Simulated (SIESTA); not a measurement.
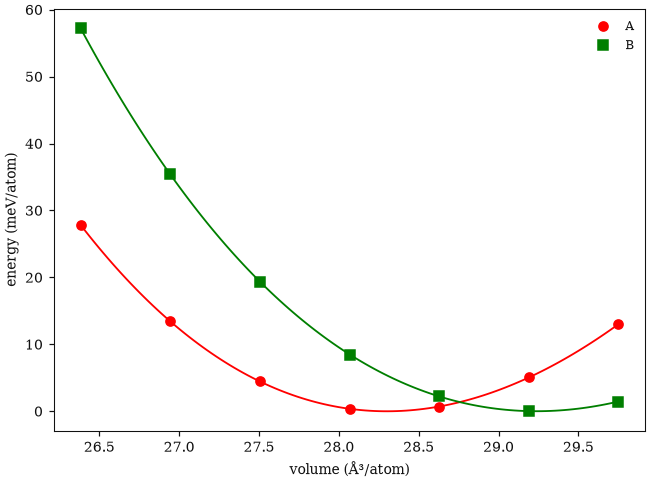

The figure compares two calculations of the energy against volume, each curve from its own zero. The first is for HgSe, space group F-43m (No. 216).

The cell holds 2 atoms.

Calculation (SIESTA 5.4.2): DFT in numerical atomic orbitals with pseudopotentials, no spin polarisation; energies at scaled volumes of the given cell, shape and fractions fixed, counted from the fit's minimum, third-order Birch-Murnaghan fit. Level: PBEsol.

- k mesh: 8×8×8
- occupations: Fermi–Dirac
- smearing width: 0.05 eV
- potentials: PseudoDojo 0.4 standard, converted to PSML, two zetas on semicore shells
- program settings: basis DZP, mesh cutoff 800 Ry

In the second, the level changes from PBEsol to LDA.

Question: Which of A and B is the second calculation, and what did the change do?

Answer: A. The equilibrium volume falls from 29.24 to 28.30 Å³/atom (−3.2 %) and the bulk modulus rises from 53.4 to 61.0 GPa (+14 %).

For both, limits of the calculation: mulliken charges mean little with such far-reaching orbitals; short basis over semicore shells; spin-orbit coupling left out, heavy elements; valence orbitals made in semicore potential.

V0 and the bulk modulus come from third-order Birch–Murnaghan fits.

Wall time of the runs with 2 atoms in the input: LDA single point (7 runs), 19 to 20 s each; PBEsol single point (7 runs), 20 to 21 s each; LDA equation of state, 2.2 min; PBEsol equation of state, 2.4 min. They ran on one thread of Intel Xeon 6975P-C (Granite Rapids). The times give a sense of scale, and aren't a controlled comparison. The hosts were shared with other jobs.
